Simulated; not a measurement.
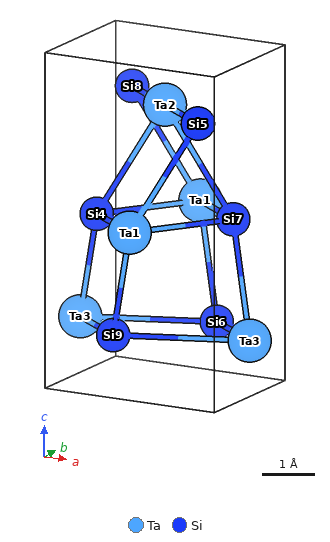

Fig. 1: The structure (ball-and-stick view of the cell of the calculation, seen slightly off an axis; atoms are numbered from 1 in the order of the input).

**What a change does: single-point calculation on TaSi2**

System: TaSi2 (P6₂22, 9 atoms in the cell).
Method of run A: DFT PBEsol, scalar-relativistic, plane waves, PAW, no spin polarisation.

The structure derives from an entry of the Crystallography Open Database. Text and figures count atoms from 1; the logs count them from 0 in places.

### The input, run A
```yaml
crystal:
  lattice:
    - [4.78, 0.0, 0.0]
    - [-2.39, 4.1396014301, 0.0]
    - [0.0, 0.0, 6.564]
  atoms:
    - { symbol: Ta, position: [0.5, 0.0, 0.5] }
    - { symbol: Ta, position: [0.5, 0.5, 0.8333333333] }
    - { symbol: Ta, position: [0.0, 0.5, 0.1666666667] }
    - { symbol: Si, position: [0.16665, 0.3333, 0.5] }
    - { symbol: Si, position: [0.83335, 0.16665, 0.8333333333] }
    - { symbol: Si, position: [0.6667, 0.83335, 0.1666666667] }
    - { symbol: Si, position: [0.83335, 0.6667, 0.5] }
    - { symbol: Si, position: [0.16665, 0.83335, 0.8333333333] }
    - { symbol: Si, position: [0.3333, 0.16665, 0.1666666667] }
basis:
  ecutwfc: 500
  fft_grid_basis: typed
kpoints:
  mp_grid: { grid: [9, 9, 6] }
hamiltonian:
  xc: pbesol
  pseudopotentials: { kind: paw }
scf:
  occupations: { method: gaussian, width: 0.05 }
output:
  forces: true
  stress: true
  eigenvalues: true
  bader: true
  write_density: true
  volumetric_format: npy
  elf: true
```

Launched with:
```bash
dft run input.yaml --threads 2 --pin off --max-ram 4096MiB --backend cpu --events-out ev --progress --plain --runs-dir out
```

Hardware: 2 threads of Intel Xeon @ 2.50GHz (Skylake/Cascade Lake), 32 GiB of memory available, shared host.

### Output, shortened to warnings, some set-up lines, iterations and results (run A)
```
Basis set: ecut = 500 eV, 3269 PW (Γ), exchange–correlation on 72×72×96 points (8 copies of the dense FFT grid, shifted against one another)
Symmetry: 12 space group operations
k-points: 48 of 486 (time reversal used)
Initial density: superposition of atomic densities (neutral atoms: chi_scale 0, normalization atom), corrected by the library's trained network
[...]
SCF iter   1: F=—  HF=-33153.545711 eV  |F-HF|=—  |Δ(HF+E_count)|=         —  Δρ=5.32e-3  dr2=4.76e-2  ethr=1.77e-3  ⟨swp⟩=6.9  Hψ=9184  notcnv=0  defer=17
SCF iter   2: F=—  HF=-33153.538008 eV  |F-HF|=—  |Δ(HF+E_count)|=   7.70e-3  Δρ=2.64e-3  dr2=7.99e-3  ethr=7.56e-5  ⟨swp⟩=2.1  Hψ=2663  notcnv=0  defer=50
SCF iter   3: F=—  HF=-33153.536931 eV  |F-HF|=—  |Δ(HF+E_count)|=   1.08e-3  Δρ=6.48e-4  dr2=4.69e-4  ethr=1.27e-5  ⟨swp⟩=2.1  Hψ=2349  notcnv=0  defer=50
SCF iter   4: F=—  HF=-33153.536877 eV  |F-HF|=—  |Δ(HF+E_count)|=   5.41e-5  Δρ=9.23e-5  dr2=1.08e-5  ethr=7.44e-7  ⟨swp⟩=2.1  Hψ=2646  notcnv=0  defer=50
SCF iter   5: F=—  HF=-33153.536811 eV  |F-HF|=—  |Δ(HF+E_count)|=   6.54e-5  Δρ=1.14e-5  dr2=2.20e-7  ethr=1.71e-8  ⟨swp⟩=2.0  Hψ=2754  notcnv=0  defer=50
SCF iter   6: F=-33153.536811 eV  HF=-33153.536811 eV  |F-HF|=2.40e-9  |Δ(HF+E_count)|=   3.98e-8  Δρ=2.08e-6  dr2=5.45e-9  ethr=1.59e-10  ⟨swp⟩=10.2  Hψ=8523  notcnv=0
SCF 1 converged in 6 iterations: F = -33153.536811 eV  dr2 = 5.45e-9
SCF converged after 6 iterations
Free energy (F): -33153.536811 eV
Harris-Foulkes:  -33153.536811 eV  (|F-HF|=2.40e-9)
Internal energy: -33153.526230 eV  (E = F + TS)
E sigma→0 (E₀):  -33153.531521 eV
Entropy (-TS):   -0.010581 eV (-1.176 meV/atom)
Fermi energy:    15.127437 eV
--- Per-component energies (eV) ---
  E_band       = -258.345365
  E_kinetic    = 1363.028788
  E_local      = -2356.301609  (includes V_loc(G=0)·N_el)
  E_nonlocal   = 205.309163
  E_hartree    = 900.974279
  E_xc         = -991.865718
  E_vxc        = -909.234371  (∫ρ·V_xc dr)
  E_paw        = -27812.450105  (= ΣΔE_a)
  E_vpaw       = -363.093842  (= ΣTr[D̂ρ^β])
  E_aug_tail   = 0.000260  (compensation charges beyond the density's cutoff)
  E_ewald      = -4463.051592
  E_core_change = 0.830303  (= ΣΔE_core)
  E_smearing   = -0.010581  (= −TS)
  E_closure    = 0.000000  (closes the sum)
  Σ components = -33153.536811   (vs F -33153.536811, Δ=0.00e0)
--- Forces (eV/Å), atoms counted from 1 ---
  atom   1  Ta     0.00000000    -0.00000000     0.00000000
  atom   2  Ta    -0.00000000     0.00000000    -0.00000000
  atom   3  Ta     0.00000000    -0.00000000     0.00000000
  atom   4  Si     0.00000000    -0.75681673    -0.00000000
  atom   5  Si     0.65542252    -0.37840837     0.00000000
  atom   6  Si     0.65542252     0.37840837    -0.00000000
  atom   7  Si    -0.00000000     0.75681673     0.00000000
  atom   8  Si    -0.65542252     0.37840837    -0.00000000
  atom   9  Si    -0.65542252    -0.37840837     0.00000000
  max |Σ_I F_I| component: 1.11e-16 eV/Å
--- Stress (GPa, compression-positive) ---
       -2.025288       0.000000       0.000000
       -0.000000      -2.025288       0.000000
        0.000000       0.000000       0.346311
  P = ⅓ Tr σ = -1.2348 GPa (-12.348 kbar)
--- Bader charges: 9 sites ---
  site symbol  charge [e]  shift [e]
     0     Ta      0.7805     0.0029
     1     Ta      0.7805     0.0029
     2     Ta      0.7805     0.0029
     3     Si     -0.3902     0.0014
     4     Si     -0.3902     0.0014
     5     Si     -0.3902     0.0014
     6     Si     -0.3902     0.0014
     7     Si     -0.3902     0.0014
     8     Si     -0.3903     0.0014
  estimated error of the sums over rays = 1.0e-3 e
```

The input of run B differs as follows (lines with − go, lines with + come):
```diff
-    - { symbol: Ta, position: [0.0, 0.5, 0.1666666667] }
+    - { symbol: Ta, position: [0.0030646787, 0.5303634622, 0.1754799827] }
-  elf: true
```

Predict how the results change.

With the same functional and potentials, run B lies 20.8 meV per atom higher. The pressure goes from −1.23 to −0.54 GPa. The largest force goes from 0.757 to 2.515 eV/Å. The number of SCF iterations is the same. The irreducible k-points go from 48 to 244.

### Output, shortened to warnings, some set-up lines, iterations and results (run B)
```
Basis set: ecut = 500 eV, 3269 PW (Γ), exchange–correlation on 72×72×96 points (8 copies of the dense FFT grid, shifted against one another)
Symmetry: 1 space group operations
k-points: 244 of 486 (time reversal used)
Initial density: superposition of atomic densities (neutral atoms: chi_scale 0, normalization atom), corrected by the library's trained network
[...]
SCF iter   1: F=—  HF=-33153.358129 eV  |F-HF|=—  |Δ(HF+E_count)|=         —  Δρ=5.28e-3  dr2=4.68e-2  ethr=1.77e-3  ⟨swp⟩=6.7  Hψ=46949  notcnv=0  defer=61
SCF iter   2: F=—  HF=-33153.350653 eV  |F-HF|=—  |Δ(HF+E_count)|=   7.48e-3  Δρ=2.63e-3  dr2=7.92e-3  ethr=7.43e-5  ⟨swp⟩=2.1  Hψ=13501  notcnv=0  defer=279
SCF iter   3: F=—  HF=-33153.349596 eV  |F-HF|=—  |Δ(HF+E_count)|=   1.06e-3  Δρ=6.48e-4  dr2=4.76e-4  ethr=1.26e-5  ⟨swp⟩=2.1  Hψ=12081  notcnv=0  defer=279
SCF iter   4: F=—  HF=-33153.349538 eV  |F-HF|=—  |Δ(HF+E_count)|=   5.80e-5  Δρ=9.42e-5  dr2=1.29e-5  ethr=7.55e-7  ⟨swp⟩=2.1  Hψ=13493  notcnv=0  defer=279
SCF iter   5: F=—  HF=-33153.349474 eV  |F-HF|=—  |Δ(HF+E_count)|=   6.39e-5  Δρ=2.80e-5  dr2=2.55e-6  ethr=2.05e-8  ⟨swp⟩=2.0  Hψ=14072  notcnv=0  defer=279
SCF iter   6: F=-33153.349474 eV  HF=-33153.349474 eV  |F-HF|=3.63e-8  |Δ(HF+E_count)|=   3.87e-7  Δρ=6.48e-6  dr2=6.28e-8  ethr=1.59e-10  ⟨swp⟩=10.1  Hψ=50110  notcnv=0
SCF 1 converged in 6 iterations: F = -33153.349474 eV  dr2 = 6.28e-8
SCF converged after 6 iterations
Free energy (F): -33153.349474 eV
Harris-Foulkes:  -33153.349474 eV  (|F-HF|=3.63e-8)
Internal energy: -33153.340297 eV  (E = F + TS)
E sigma→0 (E₀):  -33153.344885 eV
Entropy (-TS):   -0.009177 eV (-1.020 meV/atom)
Fermi energy:    15.128546 eV
--- Per-component energies (eV) ---
  E_band       = -258.373850
  E_kinetic    = 1363.578849
  E_local      = -2361.721477  (includes V_loc(G=0)·N_el)
  E_nonlocal   = 205.650563
  E_hartree    = 903.369307
  E_xc         = -992.028855
  E_vxc        = -909.432339  (∫ρ·V_xc dr)
  E_paw        = -27812.535493  (= ΣΔE_a)
  E_vpaw       = -363.179869  (= ΣTr[D̂ρ^β])
  E_aug_tail   = 0.000258  (compensation charges beyond the density's cutoff)
  E_ewald      = -4460.483753
  E_core_change = 0.830303  (= ΣΔE_core)
  E_smearing   = -0.009177  (= −TS)
  E_closure    = 0.000000  (closes the sum)
  Σ components = -33153.349474   (vs F -33153.349474, Δ=0.00e0)
--- Forces (eV/Å), atoms counted from 1 ---
  atom   1  Ta    -0.22776968     0.21775182     0.08543026
  atom   2  Ta    -0.05761133     0.32720123     0.07323572
  atom   3  Ta     1.07589304    -2.00204242    -1.07657879
  atom   4  Si    -0.03345767    -0.67674045    -0.07019514
  atom   5  Si     0.63400576    -0.05319236     0.39750859
  atom   6  Si     0.41670914     0.70058507     0.05660071
  atom   7  Si    -0.37148789     0.92505224     0.64957964
  atom   8  Si    -0.64962959     0.41232611    -0.11699731
  atom   9  Si    -0.78663713     0.14903210     0.00140423
  max |Σ_I F_I| component: 2.66e-5 eV/Å
--- Stress (GPa, compression-positive) ---
       -1.233365      -0.478929      -1.008786
       -0.478929      -1.593295      -0.313439
       -1.008786      -0.313439       1.221048
  P = ⅓ Tr σ = -0.5352 GPa (-5.352 kbar)
--- Bader charges: 9 sites ---
  site symbol  charge [e]  shift [e]
     0     Ta      0.7827     0.0028
     1     Ta      0.7748     0.0029
     2     Ta      0.7619     0.0032
     3     Si     -0.3971     0.0012
     4     Si     -0.3920     0.0007
     5     Si     -0.3834     0.0018
     6     Si     -0.3800     0.0017
     7     Si     -0.3833     0.0017
     8     Si     -0.3836     0.0018
  estimated error of the sums over rays = 9.9e-4 e
```

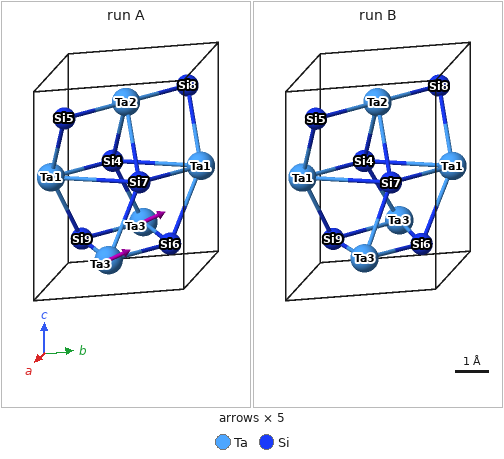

Fig. 2: The two input geometries at one scale (ball-and-stick view of the cell of the calculation, seen slightly off an axis). The pink arrows on the first give the shifts of the atoms relative to the cell, magnified 5 times. The atom that moves furthest is Ta3 (0.15 Å). Si stays in place. The lattice vectors keep their values. Among the contacts that change: Ta3–Si6 2.760 → 2.887 Å, Ta3–Si9 2.760 → 2.635 Å, Ta3–Si5 2.587 → 2.704 Å, Ta3–Si7 2.587 → 2.480 Å.

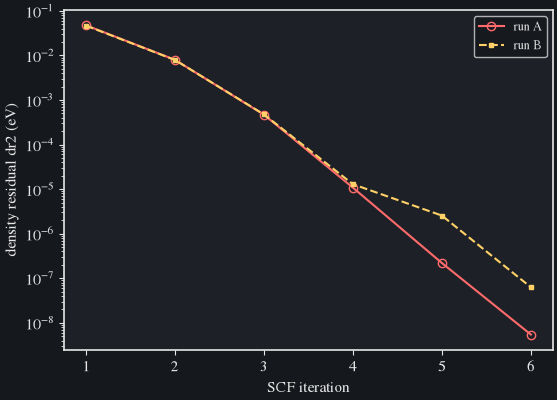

Fig. 3: Convergence of the two runs: density residual dr2 against the SCF iteration. Run A takes 6 iterations in all, and run B takes 6.

### The two runs side by side

```csv
quantity,run A,run B
outcome,converged,converged
free energy per atom (eV),−3683.7263,−3683.7055
"energy per atom, smearing taken to zero (eV)",−3683.7257,−3683.7050
gap on the mesh (eV),0.00,0.00
pressure (GPa),−1.23,−0.54
largest force (eV/Å),0.757,2.515
SCF iterations,6,6
irreducible k-points,48,244
plane waves at Γ,3269,3269
wall time (shared host),1.9 min,2.6 min
```

For both runs: Spin–orbit coupling is left out, which matters for Ta.
